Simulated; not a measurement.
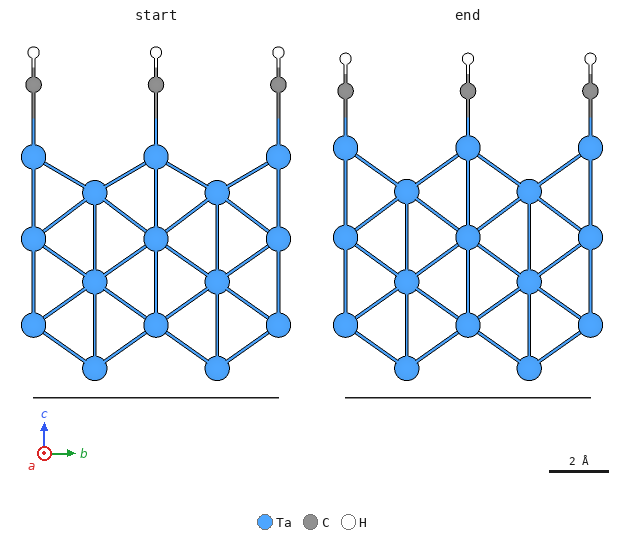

The structure of a slab of composition Ta6HC (cut from the Fm-3m phase) before (left) and after (right) a constrained relaxation, at one scale.

Style: ball-and-stick. Shown: the 3 × 2 repeat of the cell, outlined in the plane, without the vacuum, along the a axis.

Case: CH put at a top Ta site. The slab is the (1 1 0) face of Ta with CH on it. 3 atoms are held fixed.

Level of theory: DFT PBEsol, scalar-relativistic, plane waves, PAW. (plane-wave cutoff 420 eV; k-point mesh 10 × 7 × 1; occupations gaussian; smearing width 0.1 eV; no spin polarisation; dipole correction; atoms relaxed in a fixed cell; force threshold 0.03 eV/Å; at most 70 steps)

Summarise the run.

Over 5 accepted moves (6 points after the start) the energy falls by 1.486 eV per cell of the calculation. Largest force component left free by the constraints: 4.3 eV/Å at the start, 0.0085 eV/Å at the end. 1 step only repeated the SCF at the same geometry. The atom that moves furthest is a Ta atom (0.31 Å along the normal (+c)). By element the largest moves are Ta 0.31 Å, H 0.21 Å, C 0.21 Å. The lattice vectors keep their values. Some distances before and after: C–Ta 2.460 → 1.941 Å, Ta–Ta 2.801 → 3.052 Å, Ta–Ta 2.833 → 2.958 Å, Ta–Ta 2.937 → 2.992 Å. Cost: 64 s on 2 threads of Intel(R) Xeon(R) 6975P-C (Granite Rapids) (shared host), peak memory 0.79 GiB.

Limits of the set-up: the periodic images lie only 3.0 Å apart, so the values are limited by the cell's size.
